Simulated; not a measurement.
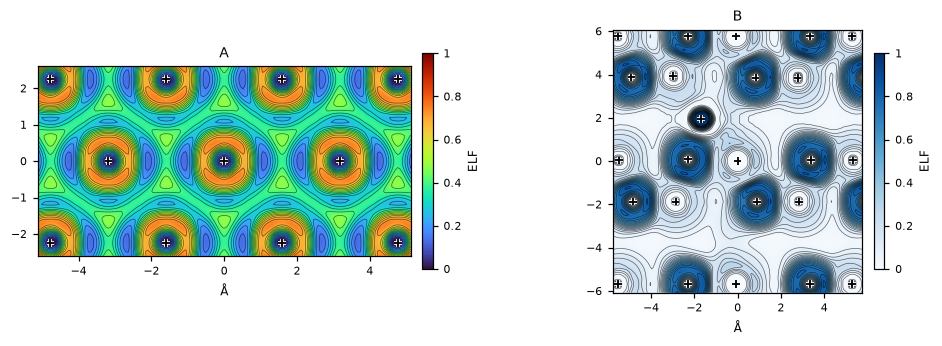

The ELF of 2 systems, each on a plane through atoms (crosses mark nuclei in the plane).

Computed with DFT PBE, scalar-relativistic, plane waves, PAW.

System 1: LiIn4Ga12N16 (cell with a defect), the (110) plane of the calculation cell. Spin-polarised.

System 2: W, the (110) plane of the conventional cell. Space group Im-3m.

```cif
data_structure
_symmetry_space_group_name_H-M 'P 1'
_symmetry_Int_Tables_number 1
_cell_length_a 3.1836
_cell_length_b 3.1836
_cell_length_c 3.1836
_cell_angle_alpha 90.000
_cell_angle_beta 90.000
_cell_angle_gamma 90.000
_cell_volume 32.27
loop_
_atom_site_label
_atom_site_type_symbol
_atom_site_fract_x
_atom_site_fract_y
_atom_site_fract_z
_atom_site_occupancy
W1 W 0.00000 0.00000 0.00000 1
W2 W 0.50000 0.50000 0.50000 1
```

Q: Which map belongs to which system?

A: Panel A is system 2, W: the plane holds W. W–W (2.76 Å): the ELF is about 0.40 at the midpoint. Panel B is system 1, LiIn4Ga12N16: the plane holds In, Ga, N and Li. Ga–N (1.92 Å): the ELF peaks at about 0.85 in the valence shell of N, 0.6 Å from its nucleus, and is about 0.45 at the midpoint.

Wall times: PBE cell relaxation, 5 s on 2 threads of AMD EPYC 7R32 (Zen 2); PBE relaxation (33 atoms), 6.4 min on 4 threads of Arm Neoverse V2. The times give a sense of scale, and aren't a controlled comparison. The hosts were shared with other jobs. The program was a development build.
